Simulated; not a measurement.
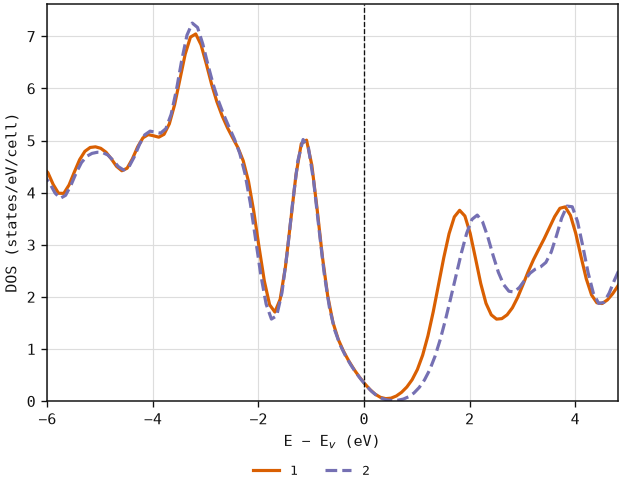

Total densities of states of Ta$_{2}$O$_{5}$, space group Pmmm, 7 atoms in the cell (a = 3.68 Å, b = 3.90 Å, c = 6.22 Å, α = 90.00°, β = 90.00°, γ = 90.00°), by two methods on the same cell. The DOS curves are built from the levels of the k mesh with Gaussians 0.55 eV wide, which also blur the band edges; ripples of that width can come from the mesh. Each is counted from its own valence-band top.

Question: Which curve is which? The methods: PBEsol+U (6.2 eV), PBEsol+U (8 eV).

Answer: 1 is PBEsol+U (6.2 eV); 2 is PBEsol+U (8 eV). PBEsol+U (6.2 eV) gives a gap of 0.81 eV and PBEsol+U (8 eV) gives a gap of 1.10 eV.

Settings. PBEsol+U (6.2 eV): Ta d U = 6.2 eV, built-in PAW, no spin polarisation, no spin-orbit coupling, 7×7×5 k mesh, 420 eV cutoff, Fermi-Dirac smearing of 0.05 eV. PBEsol+U (8 eV): Ta d U = 8 eV, built-in PAW, no spin polarisation, no spin-orbit coupling, 7×7×5 k mesh, 420 eV cutoff, Fermi-Dirac smearing of 0.05 eV.

Gaps are the smallest over all k points computed. The cell is at 6 GPa in PBEsol+U (6.2 eV) and 7 GPa in PBEsol+U (8 eV). The k mesh misses the band edges, so the gap on the mesh is wider than the one along the path. Spin-orbit coupling is left out, which matters for Ta. The PAW data sets were made with another functional.

Of two timed runs behind this (PBEsol+U band structure; inputs of 7 atoms), the shorter took 6.9 s of wall time and the longer 7.5 s, on 4 threads of Arm Neoverse V2 or Intel Xeon Platinum 8259CL (Skylake/Cascade Lake). Launch command: `dft run input.yaml --threads 4 --pin off --max-ram 11264MiB --backend cpu --events-out ev --progress --plain --runs-dir out`. The hosts were shared, and the program was a development build.
